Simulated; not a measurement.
System: PtSe₂, space group P-3m1 (No. 164).

Structure:
```xyz
3
Lattice="3.7517 0.0000 0.0000 -1.8758 3.2490 0.0000 0.0000 0.0000 6.5269" Properties=species:S:1:pos:R:3 pbc="T T T"
Pt    0.0000    0.0000    0.0000
Se    0.0000    2.1660    1.3066
Se    1.8758    1.0830    5.2203
```

Method: homogeneous strain of a crystal along one Voigt pattern with engineering shear, fractional coordinates fixed, by plane-wave density functional theory with PAW datasets, free energies less that of the undisturbed cell, pressure positive in compression; scalar-relativistic. Level: PBE, no spin polarisation.

wave cutoff 420 eV; k mesh 12×12×4; occupations Gaussian; smearing width 0.05 eV; k shift (0, 0, 0) (mesh steps); start relaxed; strain pattern (1, 0, 0, 0, 0, 0) (xx yy zz yz xz xy with engineering shear).

What does the calculation give for the energy change, tensile stress summed over the strain pattern and pressure against strain? The strain takes the values −0.0600, −0.0450, −0.0300, −0.0150, 0.0000, 0.0150, 0.0300, 0.0450, 0.0525, 0.0600.

The energy rises on both sides of the starting structure, which is therefore the lowest of these points. The energy change is 58.94 meV/atom at strain −0.0600 and 45.51 meV/atom at 0.0600; the lowest computed point is at strain 0.0000 (0.00 meV/atom). The tensile stress summed over the strain pattern rises from −12.7 GPa at strain −0.0600 to 8.5 GPa at 0.0600, and changes sign near 0.000. The pressure falls from 7.4 GPa at strain −0.0600 to −4.8 GPa at 0.0600, and changes sign near 0.000. The slope of stress against strain at the start, which at zero pressure is the clamped-ion constant C11, is 174 GPa.

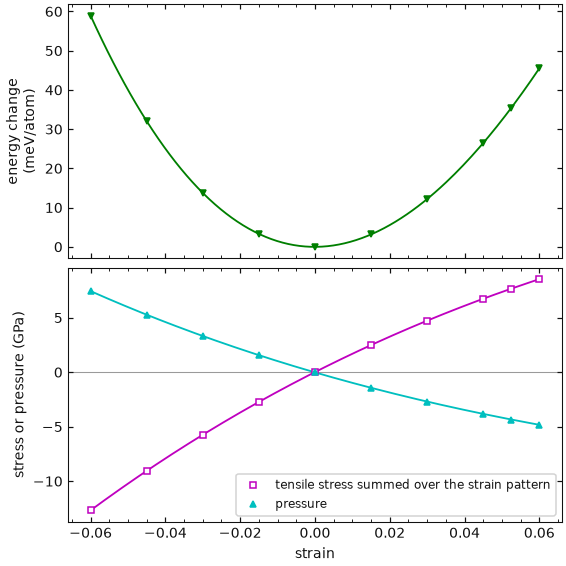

Cost: 10 of the runs behind this (PBE single point; inputs of 3 atoms) took 9.5 to 21 s of wall time each (median 17 s), on one thread of Intel Xeon Platinum 8259CL (Skylake/Cascade Lake). Launch command: `dft run input.yaml --threads 1 --pin off --max-ram 2560MiB --backend cpu --events-out ev --progress --plain --runs-dir out`. The hosts were shared, and the program was a development build.
